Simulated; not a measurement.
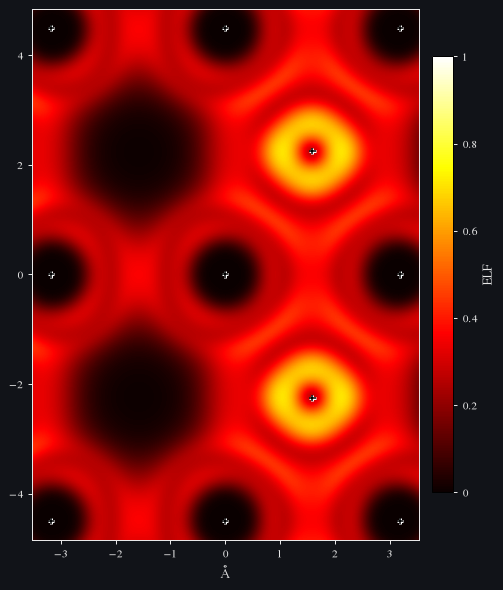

The ELF on a plane through atoms (crosses mark nuclei in the plane).

Level of theory: DFT r2SCAN, scalar-relativistic, plane waves, PAW.

Candidates:
A. Sn2Ir, a = 6.36 Å, b = 6.36 Å, c = 6.36 Å, α = 90.00°, β = 90.00°, γ = 90.00°. Space group Fm-3m; computed without spin polarisation.
B. FeCo3, a = 2.47 Å, b = 2.47 Å, c = 7.06 Å, α = 90.00°, β = 90.00°, γ = 90.00°. Space group P4/mmm; a cell that goes back to a database of computed crystals (as listed there, or changed since), not necessarily the ambient phase; not relaxed (largest force 0.4 eV/Å); computed pressure about 7 GPa in this cell; spin-polarised.
C. MnSn2, a = 6.65 Å, b = 6.65 Å, c = 5.42 Å, α = 90.00°, β = 90.00°, γ = 90.00°. Space group I4/mcm; not relaxed (largest force 0.3 eV/Å); spin-polarised.

Question: Which system is this?

Answer: Candidate A: Sn2Ir on the (011) plane of the conventional cell, which holds Sn and Ir. Sn–Ir (2.76 Å): the ELF is about 0.45 at the midpoint.

Wall time of the runs: r2SCAN cell relaxation (3 atoms), 1.7 min; r2SCAN single point (2 runs, 4 to 6 atoms), 3.8 to 7.9 min each. They ran on one thread of Arm Neoverse V1 or Intel Xeon at 2.5 GHz (Skylake/Cascade Lake). This isn't a like-for-like benchmark. The hosts were shared, so the times are rough. The program was a development build.
